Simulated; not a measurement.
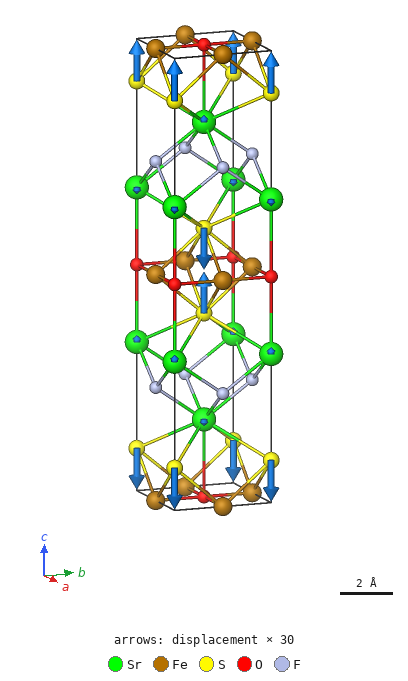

This is a relaxation of solid Sr2Fe2S2OF2 (set up in I4/mmm). The starting structure is drawn; blue arrows show the displacements, magnified 30 times.

A ball-and-stick model of the conventional cell (2 times the calculation's cell), seen slightly off an axis. Lengths and directions refer to the drawn axes.

Case: the database's cell, atoms relaxed.

Theory: DFT PBEsol, scalar-relativistic, plane waves, PAW. (plane-wave cutoff 420 eV; k-point mesh 12 × 12 × 12; occupations gaussian; smearing width 0.1 eV; collinear spin; atoms relaxed in a fixed cell; force threshold 0.01 eV/Å; at most 40 steps)

Which element moves most?

Sulfur: up to 0.055 Å, against 0.009 Å for strontium.

What happened in the run?

The largest moves, 0.055 Å, are those of S atoms. Largest moves by element: S 0.055 Å, Sr 0.009 Å. F and Fe and O stay in place. The cell stays as it was. Some distances before and after: Fe–S 2.633 → 2.598 Å, S–Sr 3.177 → 3.197 Å, O–Sr 3.078 → 3.068 Å, F–Sr 2.470 → 2.476 Å. The space group stays I4/mmm (No. 139). Over 3 accepted moves (4 points after the start) the energy falls by 2.0 meV per atom. Largest force component: 0.34 eV/Å at the start, 0.0033 eV/Å at the end. 1 step only repeated the SCF at the same geometry.

Cost: the PBEsol relaxation behind this (9 atoms in its input) took 8.5 min (wall time) on 2 threads of virtual AMD Turin (Zen 5), with a peak memory of 1.8 GiB. The command was `dft run input.yaml --threads 2 --pin off --max-ram 5120MiB --backend cpu --events-out ev --progress --plain --runs-dir out`. The host was shared, and the program was a development build.
